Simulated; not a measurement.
**Geometry relaxation, with input and output: MoS2**

System: MoS2 (3 atoms in the cell).
Method: DFT PBEsol, scalar-relativistic, plane waves, PAW, no spin polarisation.

The structure derives from a Materials Project entry. Figures and captions count atoms from 1; the log counts them from 0 in places.

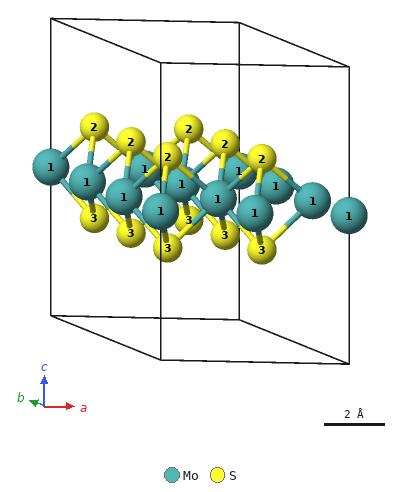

**Figure 1.** The starting structure (ball-and-stick view of the 2 × 3 repeat of the cell, with the vacuum cut short, seen slightly off an axis; atoms are numbered from 1 in the order of the input). An atom can appear more than once, as a periodic image. Near neighbours in the periodic cell (some may lie outside the picture): Mo has 6 S at 2.41 Å; S has 3 Mo at 2.41 Å.

**Results in brief**

| quantity | value |
| --- | --- |
| outcome | converged |
| space group (tolerance 0.01 Å) | P-6m2 (187) |
| electrons treated | 26 |
| free energy | −6670.1422 eV |
| Fermi energy | 0.751 eV |
| gap on the k-point mesh | 1.80 eV |
| pressure | −0.02 GPa |
| final volume | 148.18 Å³ |
| largest force (length of the vector) at the end | 0.001 eV/Å |
| final cell | a = 3.142 Å, b = 3.142 Å, c = 17.337 Å, α = 90.00°, β = 90.00°, γ = 120.00° |
| hardware | 2 threads of Arm Neoverse V1, 24 GiB of memory available, shared host |
| wall time | 23 s (CPU time 46 s) |
| peak memory | 0.43 GiB |

**Input file**
```yaml
crystal:
  lattice:
    - [3.1841260822, 0.0, 0.0]
    - [-1.5920630411, 2.757534076, 0.0]
    - [0.0, 0.0, 17.33459995]
  atoms:
    - { symbol: Mo, position: [0.0, 0.0, 0.0] }
    - { symbol: S, position: [0.33333333, 0.66666667, 0.08949298] }
    - { symbol: S, position: [0.33333333, 0.66666667, 0.91050702] }
basis:
  ecutwfc: 420
kpoints:
  mp_grid: { grid: [12, 12, 2] }
hamiltonian:
  xc: pbesol
scf:
  occupations: { method: gaussian, width: 0.02 }
output:
  forces: true
  stress: true
  eigenvalues: true
  write_density: true
  write_potential: true
  elf: true
  volumetric_format: npy
relax:
  adjacent_minimum: "off"
  f_tol: 0.005
  max_steps: 80
  cell: { stress_tol: 0.05 }
```

Launch command:
```bash
dft run input.yaml --threads 2 --pin off --max-ram 5120MiB --backend cpu --events-out ev --progress --plain --runs-dir out
```

**Output**
```
Engine: dft, aarch64-unknown-linux-gnu
Pseudopotentials: kind: paw
Pseudopotential: Mo, paw, valence charge 14, recommended cutoff 420 eV (normal), Mo.paw
Pseudopotential: S, paw, valence charge 6, recommended cutoff 420 eV (normal), S.paw
Functional definition: PBEsol
  exchange = pbesol_x
  correlation = pbesol_c
Crystal: 3 atoms, lattice volume = 152.204 Å³
Basis set: ecut = 420 eV, 3021 PW (Γ), exchange–correlation on 48×48×240 points (8 copies of the dense FFT grid, shifted against one another)
Bands: 17, of which v1, the nominal top of the filled ones, is band 13 counted from 1 (12 counted from 0)
Symmetry: 12 space group operations
Space group: P-6m2 (ITA 187), of the structure as read, at distance tolerance 5.3e-5 Å
k-points: 38 of 288 (time reversal used)
Non-local potential: Mo, projectors of the file, l = 0: 3, l = 1: 2, l = 2: 2, l = 3: 1
Non-local potential: S, projectors of the file, l = 0: 2, l = 1: 2, l = 2: 2
PAW form: soft (Blöchl's): semilocal exchange-correlation on the pseudo side does not see the compensation charge
PAW frozen core: Mo, regenerated for the run's functional, and the local potential with it (the file was generated under x = pbe(κ = 0.804, μ = 0.2195149727645171), c = pbe(β = 0.06672455060314922))
PAW frozen core: S, regenerated for the run's functional, and the local potential with it (the file was generated under x = pbe(κ = 0.804, μ = 0.2195149727645171), c = pbe(β = 0.06672455060314922))
PAW one-centre angular grid: Mo, 590 points (default); XC on 64 Gauss nodes
PAW one-centre angular grid: S, 110 points (default); XC on 64 Gauss nodes
Initial density: superposition of atomic densities (neutral atoms: chi_scale 0, normalization atom), corrected by the library's trained network
Initial wavefunctions: pseudopotential atomic-orbital guess
Functional: x = pbesol(κ = 0.804, μ = 0.12345679012345678), c = pbesol(β = 0.046)
SCF iter   1: F=—  HF=-6670.120814 eV  |F-HF|=—  |Δ(HF+E_count)|=         —  Δρ=4.26e-3  dr2=3.34e-2  ethr=1.77e-3  ⟨swp⟩=10.0  Hψ=4666  notcnv=0
preconditioner: auto → none  [insulator: Δε(μ)=1.545 eV  Ē_g=8.043 eV  σ=0.020 eV  W_gap=1.00  n_scr=10 (ndim 8)  ℏωp=12.8 eV  f_vac=0.618  D(μ)=0.00/eV (n_scr^D=0)  ε∞_Penn≈3.5]
SCF iter   2: F=—  HF=-6670.139110 eV  |F-HF|=—  |Δ(HF+E_count)|=   1.83e-2  Δρ=5.37e-3  dr2=1.29e-1  ethr=1.29e-4  ⟨swp⟩=3.5  Hψ=1699  notcnv=0
SCF iter   3: F=—  HF=-6670.122589 eV  |F-HF|=—  |Δ(HF+E_count)|=   1.65e-2  Δρ=1.75e-3  dr2=6.06e-3  ethr=1.29e-4  ⟨swp⟩=3.0  Hψ=1192  notcnv=0
SCF iter   4: F=—  HF=-6670.123488 eV  |F-HF|=—  |Δ(HF+E_count)|=   9.00e-4  Δρ=4.72e-4  dr2=1.24e-4  ethr=2.33e-5  ⟨swp⟩=2.3  Hψ=990  notcnv=0
SCF iter   5: F=—  HF=-6670.123638 eV  |F-HF|=—  |Δ(HF+E_count)|=   1.50e-4  Δρ=5.48e-5  dr2=5.47e-6  ethr=4.78e-7  ⟨swp⟩=2.2  Hψ=1016  notcnv=0
SCF iter   6: F=—  HF=-6670.123580 eV  |F-HF|=—  |Δ(HF+E_count)|=   5.82e-5  Δρ=1.36e-5  dr2=1.35e-7  ethr=2.10e-8  ⟨swp⟩=2.8  Hψ=1231  notcnv=0
SCF iter   7: F=-6670.123580 eV  HF=-6670.123580 eV  |F-HF|=1.48e-8  |Δ(HF+E_count)|=   1.08e-7  Δρ=2.10e-6  dr2=3.83e-9  ethr=3.85e-10  ⟨swp⟩=13.0  Hψ=5719  notcnv=0
SCF 1 converged in 7 iterations: F = -6670.123580 eV  dr2 = 3.83e-9
  greatest PAW one-centre occupation: 0.999 electrons in one spin orbital (limit 2), on the Mo atom at site 0 (counted from 0), in its partial waves of l = 0
relax step   1: F+E_penalty+E_count = -6670.12358038 eV  Δ(F+E_penalty+E_count) = +0.000e0 eV  max|allowed force component| = 1.482e-1 eV/Å  Δτ_max = 0.0000 Å  P = -1.153 GPa  Ω = 152.204 Å³  (7 SCF iters, dr2 threshold 1.00e-7 eV, accepted)
Crystal: 3 atoms, lattice volume = 145.623 Å³
Basis set: ecut = 420 eV, 2829 PW (Γ), exchange–correlation on 48×48×240 points (8 copies of the dense FFT grid, shifted against one another)
Initial density: handed on by an earlier stage of this run
Initial wavefunctions: those handed on with the density
iter 1 solved again at ethr=4.56e-5 eV; its pass at ethr=3.10e-3 eV (dr2=1.19e-2 eV) is discarded
SCF iter   1: F=—  HF=-6670.137345 eV  |F-HF|=—  |Δ(HF+E_count)|=         —  Δρ=2.02e-3  dr2=1.38e-2  ethr=4.56e-5  ⟨swp⟩=2.8  Hψ=5439  notcnv=0
preconditioner: auto → none  [insulator: Δε(μ)=1.900 eV  Ē_g=8.247 eV  σ=0.020 eV  W_gap=1.00  n_scr=10 (ndim 8)  ℏωp=13.1 eV  f_vac=0.614  D(μ)=0.00/eV (n_scr^D=0)  ε∞_Penn≈3.5]
SCF iter   2: F=—  HF=-6670.138550 eV  |F-HF|=—  |Δ(HF+E_count)|=   1.21e-3  Δρ=2.48e-3  dr2=3.24e-2  ethr=4.56e-5  ⟨swp⟩=3.7  Hψ=1439  notcnv=0  recentre
SCF iter   3: F=—  HF=-6670.134912 eV  |F-HF|=—  |Δ(HF+E_count)|=   3.64e-3  Δρ=1.19e-3  dr2=5.27e-3  ethr=4.56e-5  ⟨swp⟩=3.0  Hψ=1196  notcnv=0
SCF iter   4: F=—  HF=-6670.134096 eV  |F-HF|=—  |Δ(HF+E_count)|=   8.15e-4  Δρ=4.52e-4  dr2=1.49e-4  ethr=2.03e-5  ⟨swp⟩=1.9  Hψ=1031  notcnv=0
SCF iter   5: F=—  HF=-6670.134062 eV  |F-HF|=—  |Δ(HF+E_count)|=   3.46e-5  Δρ=5.44e-5  dr2=7.20e-6  ethr=5.73e-7  ⟨swp⟩=2.6  Hψ=1282  notcnv=0
SCF iter   6: F=-6670.134061 eV  HF=-6670.134062 eV  |F-HF|=3.43e-8  |Δ(HF+E_count)|=   3.63e-7  Δρ=2.11e-5  dr2=2.66e-7  ethr=1.15e-9  ⟨swp⟩=12.3  Hψ=6455  notcnv=0
SCF 2 converged in 6 iterations: F = -6670.134061 eV  dr2 = 2.66e-7
relax step   2: F+E_penalty+E_count = -6670.13406148 eV  Δ(F+E_penalty+E_count) = -1.048e-2 eV  max|allowed force component| = 1.770e-1 eV/Å  Δτ_max = 0.0251 Å  P = +0.234 GPa  Ω = 145.623 Å³  energy of the carried Pulay correction = +1.828e-4 eV  (6 SCF iters, dr2 threshold 3.00e-7 eV, accepted)
Crystal: 3 atoms, lattice volume = 148.179 Å³
Basis set: ecut = 420 eV, 2865 PW (Γ), exchange–correlation on 48×48×240 points (8 copies of the dense FFT grid, shifted against one another)
iter 1 solved again at ethr=8.51e-6 eV; its pass at ethr=3.10e-3 eV (dr2=2.21e-3 eV) is discarded
SCF iter   1: F=—  HF=-6670.142924 eV  |F-HF|=—  |Δ(HF+E_count)|=         —  Δρ=1.05e-3  dr2=2.08e-3  ethr=8.51e-6  ⟨swp⟩=2.3  Hψ=5198  notcnv=0
preconditioner: auto → none  [insulator: Δε(μ)=1.796 eV  Ē_g=8.204 eV  σ=0.020 eV  W_gap=1.00  n_scr=10 (ndim 8)  ℏωp=12.9 eV  f_vac=0.618  D(μ)=0.00/eV (n_scr^D=0)  ε∞_Penn≈3.5]
SCF iter   2: F=—  HF=-6670.142460 eV  |F-HF|=—  |Δ(HF+E_count)|=   4.64e-4  Δρ=5.23e-4  dr2=8.72e-4  ethr=7.99e-6  ⟨swp⟩=2.1  Hψ=1082  notcnv=0
SCF iter   3: F=—  HF=-6670.142543 eV  |F-HF|=—  |Δ(HF+E_count)|=   8.25e-5  Δρ=6.02e-4  dr2=1.54e-3  ethr=3.35e-6  ⟨swp⟩=2.0  Hψ=1017  notcnv=0
SCF iter   4: F=—  HF=-6670.142328 eV  |F-HF|=—  |Δ(HF+E_count)|=   2.15e-4  Δρ=2.03e-4  dr2=3.52e-5  ethr=3.35e-6  ⟨swp⟩=2.0  Hψ=847  notcnv=0
SCF iter   5: F=—  HF=-6670.142277 eV  |F-HF|=—  |Δ(HF+E_count)|=   5.16e-5  Δρ=3.47e-5  dr2=7.11e-7  ethr=1.36e-7  ⟨swp⟩=2.1  Hψ=993  notcnv=0
SCF iter   6: F=-6670.142277 eV  HF=-6670.142277 eV  |F-HF|=3.28e-8  |Δ(HF+E_count)|=   3.98e-7  Δρ=9.64e-6  dr2=6.32e-8  ethr=1.15e-9  ⟨swp⟩=13.8  Hψ=6150  notcnv=0
SCF 3 converged in 6 iterations: F = -6670.142277 eV  dr2 = 6.32e-8
relax step   3: F+E_penalty+E_count = -6670.14227693 eV  Δ(F+E_penalty+E_count) = -8.215e-3 eV  max|allowed force component| = 8.497e-4 eV/Å  Δτ_max = 0.0185 Å  P = -0.023 GPa  Ω = 148.179 Å³  energy of the carried Pulay correction = +1.109e-4 eV  (6 SCF iters, dr2 threshold 3.00e-7 eV, accepted)
Initial wavefunctions: pseudopotential atomic-orbital guess (no wavefunctions were taken with the density)
iter 1 solved again at ethr=1.01e-7 eV; its pass at ethr=3.10e-3 eV (dr2=2.63e-5 eV) is discarded
SCF iter   1: F=—  HF=-6670.142213 eV  |F-HF|=—  |Δ(HF+E_count)|=         —  Δρ=2.32e-5  dr2=1.74e-7  ethr=1.01e-7  ⟨swp⟩=4.6  Hψ=7295  notcnv=0
preconditioner: auto → none  [insulator: Δε(μ)=1.803 eV  Ē_g=8.210 eV  σ=0.020 eV  W_gap=1.00  n_scr=10 (ndim 8)  ℏωp=12.9 eV  f_vac=0.618  D(μ)=0.00/eV (n_scr^D=0)  ε∞_Penn≈3.5]
SCF iter   2: F=—  HF=-6670.142165 eV  |F-HF|=—  |Δ(HF+E_count)|=   4.77e-5  Δρ=1.07e-5  dr2=3.94e-8  ethr=6.68e-10  ⟨swp⟩=2.3  Hψ=1162  notcnv=0
SCF iter   3: F=—  HF=-6670.142165 eV  |F-HF|=—  |Δ(HF+E_count)|=   3.25e-8  Δρ=7.47e-6  dr2=2.22e-7  ethr=1.52e-10  ⟨swp⟩=2.3  Hψ=1033  notcnv=0  recentre
SCF iter   4: F=—  HF=-6670.142165 eV  |F-HF|=—  |Δ(HF+E_count)|=   3.03e-8  Δρ=2.00e-6  dr2=4.76e-9  ethr=1.52e-10  ⟨swp⟩=2.7  Hψ=1190  notcnv=0
SCF iter   5: F=—  HF=-6670.142165 eV  |F-HF|=—  |Δ(HF+E_count)|=  4.46e-11  Δρ=6.54e-7  dr2=1.24e-10  ethr=1.83e-11  ⟨swp⟩=2.2  Hψ=833  notcnv=0
SCF iter   6: F=-6670.142165 eV  HF=-6670.142165 eV  |F-HF|=9.09e-12  |Δ(HF+E_count)|=  1.19e-10  Δρ=5.24e-8  dr2=1.58e-12  ethr=1.00e-12  ⟨swp⟩=8.7  Hψ=3917  notcnv=0
SCF 4 converged in 6 iterations: F = -6670.142165 eV  dr2 = 1.58e-12
relax step   4: F+E_penalty+E_count = -6670.14216546 eV  Δ(F+E_penalty+E_count) = +1.115e-4 eV  max|allowed force component| = 8.503e-4 eV/Å  Δτ_max = 0.0000 Å  P = -0.023 GPa  Ω = 148.179 Å³  stress off target by 3.25e-2 GPa  SCF on the basis re-selected at this cell (its energy is not comparable with the rows above)  (6 SCF iters)
```

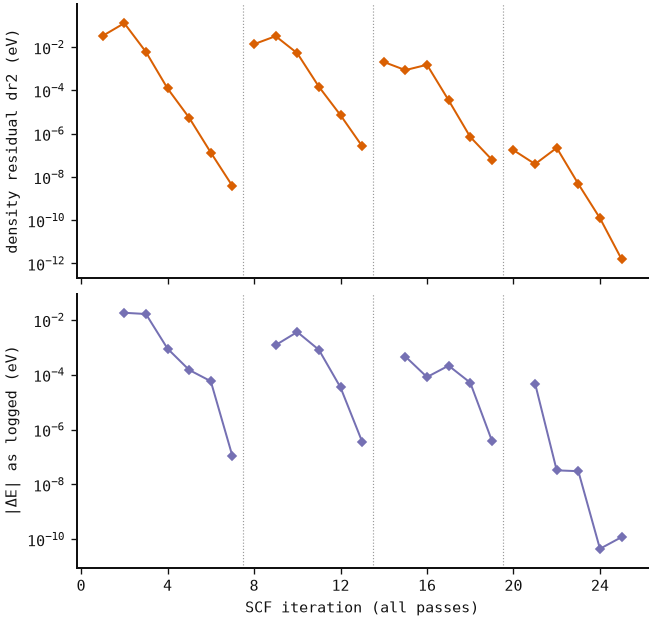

**Figure 2.** Convergence of the self-consistent field: density residual dr2 and size of the energy change against the SCF iteration. The dotted lines part the SCF passes of the relaxation: geometry steps, rejected trials and re-solves on a re-selected basis. The passes take 7, 6, 6 and 6 iterations.

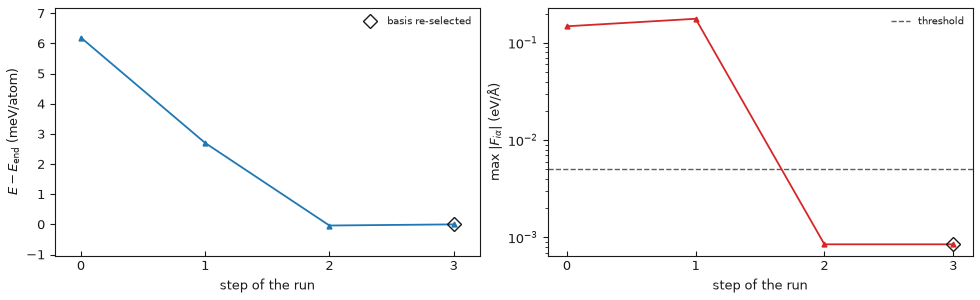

**Figure 3.** Progress of the relaxation, step by step (the first geometry is step 0 here and step 1 in the log).

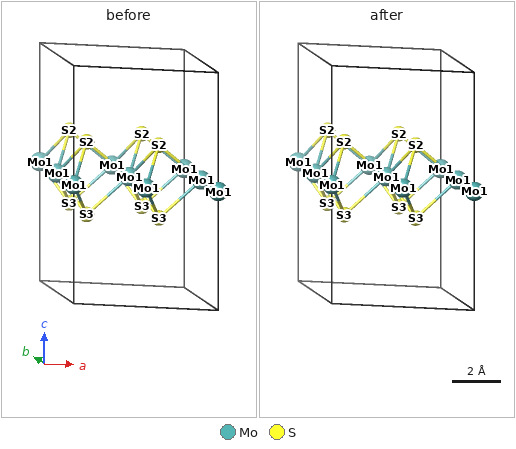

**Figure 4.** Before (left) and after (right) the relaxation, at one scale (ball-and-stick view of the 2 × 2 repeat of the cell, with the vacuum cut short, seen slightly off an axis). The largest moves relative to the cell, 0.007 Å, are those of S2 and S3. Mo stays in place. In the plane the drawn cell goes a 6.368 → 6.283 Å (−1.3 %), b 6.368 → 6.283 Å (−1.3 %). Distances before and after: Mo1–S2 2.405 → 2.391 Å. The space group stays P-6m2 (No. 187). The energy falls by 6.2 meV per atom in 2 geometry steps. Largest force component: 0.15 eV/Å at the start, 0.00085 eV/Å at the end. A last SCF at the same geometry on a re-selected plane-wave basis shifts the energy by +0.0 meV per atom. (Atoms are counted from 1 in the order of the input.)

```
basis re-selected at this cell: Δ(F+E_penalty+E_count) = +1.115e-4 eV, ΔP = +0.000 GPa vs the last step (what re-selecting the basis moved, of the pressure what is left beyond the Pulay correction that the steps carried, after the strain that the cell walked since its last selection, with what the two solves' SCF thresholds leave and, on support functions, any second-order correction that the steps lacked; it is no measure of the basis error at this ecutwfc). This SCF's stress stands 3.25e-2 GPa from its target on what of the cell is left free (relax.cell.stress_tol is 5.00e-2 GPa) and its largest allowed force component is 8.50e-4 eV/Å (relax.f_tol is 5.00e-3 eV/Å): within both
SCF converged after 6 iterations
Free energy (F): -6670.142165 eV
Harris-Foulkes:  -6670.142165 eV  (|F-HF|=9.09e-12)
Internal energy: -6670.142165 eV  (E = F + TS)
E sigma→0 (E₀):  -6670.142165 eV
Fermi energy:    0.750975 eV
--- Per-component energies (eV) ---
  E_band       = -425.436998
  E_kinetic    = 656.602346
  E_local      = -13351.046218  (includes V_loc(G=0)·N_el)
  E_nonlocal   = 201.394542
  E_hartree    = 6313.432225
  E_xc         = -375.663624
  E_vxc        = -404.516078  (∫ρ·V_xc dr)
  E_paw        = -4311.917104  (= ΣΔE_a)
  E_vpaw       = -154.736044  (= ΣTr[D̂ρ^β])
  E_aug_tail   = 0.000031  (compensation charges beyond the density's cutoff)
  E_ewald      = 4196.722439
  E_core_change = 0.333198  (= ΣΔE_core)
  E_smearing   = -0.000000  (= −TS)
  E_closure    = -0.000000  (closes the sum)
  Σ components = -6670.142165   (vs F -6670.142165, Δ=0.00e0)
--- Forces (eV/Å), atoms counted from 1 ---
  atom   1  Mo    -0.00000000     0.00000000     0.00000000
  atom   2  S      0.00000000     0.00000000    -0.00085028
  atom   3  S      0.00000000     0.00000000     0.00085028
  max |Σ_I F_I| component: 7.40e-17 eV/Å
--- Stress (GPa, compression-positive) ---
       -0.032524       0.000000       0.000000
        0.000000      -0.032524       0.000000
        0.000000       0.000000      -0.002804
  P = ⅓ Tr σ = -0.0226 GPa (-0.226 kbar)
--- Band table (eV; the first three rows and the last of 38) ---
  k-point 0: bands = ["-60.8529", "-35.0596", "-34.7947", "-34.7947", "-14.3745", "-13.0079", "-5.9177", "-2.7692", "-2.7692", "-1.9937", "-1.6105", "-1.6105", "-0.2182", "2.7446", "2.7446", "3.0220", "3.0220"]
  k-point 1: bands = ["-60.8529", "-35.0596", "-34.7947", "-34.7947", "-14.3745", "-13.0079", "-5.9177", "-2.7692", "-2.7692", "-1.9938", "-1.6105", "-1.6105", "-0.2182", "2.7446", "2.7446", "3.0220", "3.0220"]
  k-point 2: bands = ["-60.8499", "-35.0537", "-34.8245", "-34.8014", "-14.2649", "-12.9633", "-5.7945", "-3.0084", "-2.6545", "-2.4724", "-1.7832", "-1.2965", "-0.2615", "2.5974", "2.7107", "2.8966", "2.9342"]
  k-point 37: bands = ["-60.8019", "-35.1202", "-35.0702", "-34.9598", "-12.0569", "-12.0332", "-5.7398", "-4.8724", "-4.3471", "-3.7120", "-3.0931", "-2.3228", "-0.1504", "1.6523", "2.9079", "3.5631", "4.9750"]
--- Relaxed structure (3 steps of the walk, 3 accepted, 1 SCFs on fresh bases) ---
  F+E_penalty+E_count = -6670.14216546 eV   max|allowed force component| = 8.503e-4 eV/Å   (the final SCF, on the basis selected at the relaxed cell)
  cell:  # Å, volume = 148.1789 Å³
    - [3.141500225638604, 0.0, 0.0]
    - [-1.570750112819302, 2.720619001397577, 0.0]
    - [0.0, 0.0, 17.33730501236085]
  atoms:
    - { symbol: Mo, position: [3.7007434429898756e-17, 3.2895496857430804e-17, 0.0] }
    - { symbol: S, position: [0.33333333333333337, 0.6666666666666666, 0.08986905312383152] }
    - { symbol: S, position: [0.33333333333333337, 0.6666666666666666, 0.9101309468761685] }
```

**Trajectory as extended XYZ (Å, eV, eV/Å), 4 frames, from step=1 to step=4**
```
3
Lattice="3.1841 0.0000 0.0000 -1.5921 2.7575 0.0000 0.0000 0.0000 17.3346" Properties=species:S:1:pos:R:3:forces:R:3 step=1 energy=-6670.12358 pressure_GPa=-1.15
Mo    0.0000    0.0000    0.0000    0.0000   0.0000   0.0000
S     0.0000    1.8384    1.5513    0.0000   0.0000  -0.1482
S     0.0000    1.8384   15.7833    0.0000   0.0000   0.1482
3
Lattice="3.1141 0.0000 0.0000 -1.5571 2.6969 0.0000 0.0000 0.0000 17.3393" Properties=species:S:1:pos:R:3:forces:R:3 step=2 energy=-6670.13406 pressure_GPa=0.23
Mo    0.0000    0.0000    0.0000    0.0000   0.0000   0.0000
S     0.0000    1.7979    1.5768    0.0000   0.0000  -0.1770
S     0.0000    1.7979   15.7625    0.0000   0.0000   0.1770
3
Lattice="3.1415 0.0000 0.0000 -1.5708 2.7206 0.0000 0.0000 0.0000 17.3373" Properties=species:S:1:pos:R:3:forces:R:3 step=3 energy=-6670.14228 pressure_GPa=-0.02
Mo    0.0000    0.0000    0.0000    0.0000   0.0000   0.0000
S     0.0000    1.8137    1.5581    0.0000   0.0000  -0.0008
S     0.0000    1.8137   15.7792    0.0000   0.0000   0.0008
3
Lattice="3.1415 0.0000 0.0000 -1.5708 2.7206 0.0000 0.0000 0.0000 17.3373" Properties=species:S:1:pos:R:3:forces:R:3 step=4 energy=-6670.14217 pressure_GPa=-0.02
Mo    0.0000    0.0000    0.0000    0.0000   0.0000   0.0000
S     0.0000    1.8137    1.5581    0.0000   0.0000  -0.0008
S     0.0000    1.8137   15.7792    0.0000   0.0000   0.0008
```

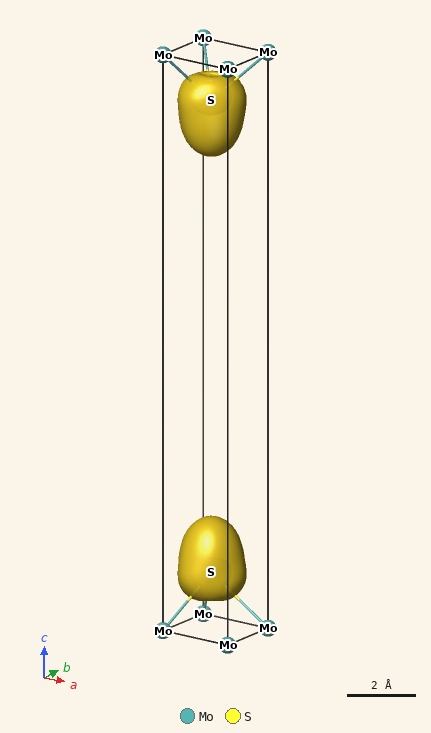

**Figure 5.** Isosurface of the ELF at 0.75 (yellow), seen slightly off an axis. Only the valence region is drawn (cores and ρ < 0.01 e/Å³ removed). Sticks mark near contacts. The outline is the cell set on symmetry axes. Values along some short contacts: Mo–S (2.39 Å): the ELF is about 0.45 at the midpoint. The fields are those of the smooth PAW valence density.

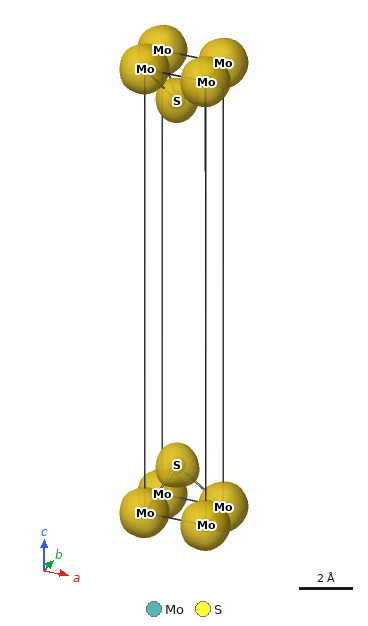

**Figure 6.** Isosurface of the valence charge density (pseudo) at 0.8 e/Å³ (yellow), seen slightly off an axis. Sticks mark near contacts. The outline is the cell set on symmetry axes. At this value the density breaks into separate islands; it holds about 55 % of the electrons treated as valence (semicore included). It is pinched off along the Mo–S (2.39 Å) contacts. On the grid the lowest density along these lines, outside the cores, is 0.62 e/Å³ (Mo–S, 2.39 Å).
